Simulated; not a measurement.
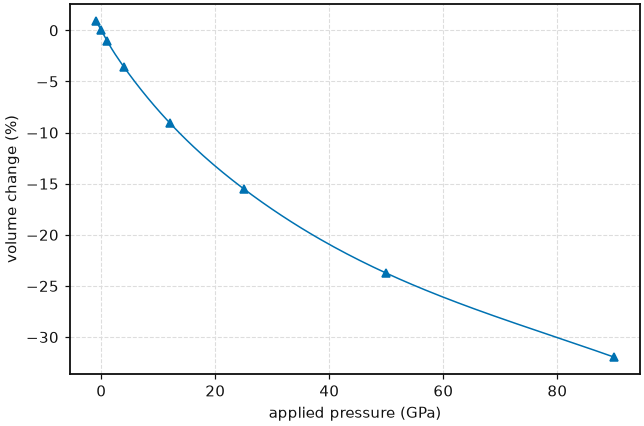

The picture above shows the volume change against applied pressure for YS, space group Fm-3m (No. 225).

The given structure:
```
Y S
1.0
     0.00000    2.73020    2.73020
     2.73020    0.00000    2.73020
     2.73020    2.73020    0.00000
Y S
1 1
Direct
  0.50000 0.50000 0.50000
  0.00000 0.00000 0.00000
```

Computed with an electronic-structure code: volume, enthalpy and cell of a crystal along a series of hydrostatic pressures at zero temperature, keeping its symmetry; changes are against the given cell; the k mesh follows the cell and the gap; plane waves with PAW datasets, Γ-centred k mesh; energies extrapolated to zero smearing. Level: PBEsol, no spin polarisation.

wave cutoff 420 eV; occupations Gaussian; k mesh at zero pressure 14×14×14; smearing width at zero pressure 0.1 eV.

From this curve and the settings, what does the calculation give for the change of a and enthalpy change at the same points?

The change of a falls from 0.31 % at applied pressure −1 GPa to −12.05 % at 90 GPa. The enthalpy change rises from −0.13 eV/atom at applied pressure −1 GPa to 9.08 eV/atom at 90 GPa.

| applied pressure (GPa) | change of a (%) | enthalpy change (eV/atom) |
| --- | --- | --- |
| −1 | 0.31 | −0.13 |
| 0 | 0.00 | 0.00 |
| 1 | −0.34 | 0.13 |
| 4 | −1.22 | 0.50 |
| 12 | −3.11 | 1.45 |
| 25 | −5.46 | 2.89 |
| 50 | −8.64 | 5.44 |
| 90 | −12.05 | 9.08 |

Keep in mind: far from the equilibrium volume; no spin polarisation, a magnetic state may lie lower; odd electron count without spin.

Time and hardware: 8 timed runs behind this (inputs of 2 atoms) took 6.7 to 16 s of wall time each (median 8.8 s), on 1 to 2 threads of Arm Neoverse V1 or Arm Neoverse V2. Among them: PBEsol cell relaxation, 6.7 s on 2 threads. Launch command of the longest: `dft run input.yaml --threads 1 --pin off --max-ram 2560MiB --backend cpu --events-out ev --progress --plain --runs-dir out`. The hosts were shared, so the times are rough. The program was a development build.
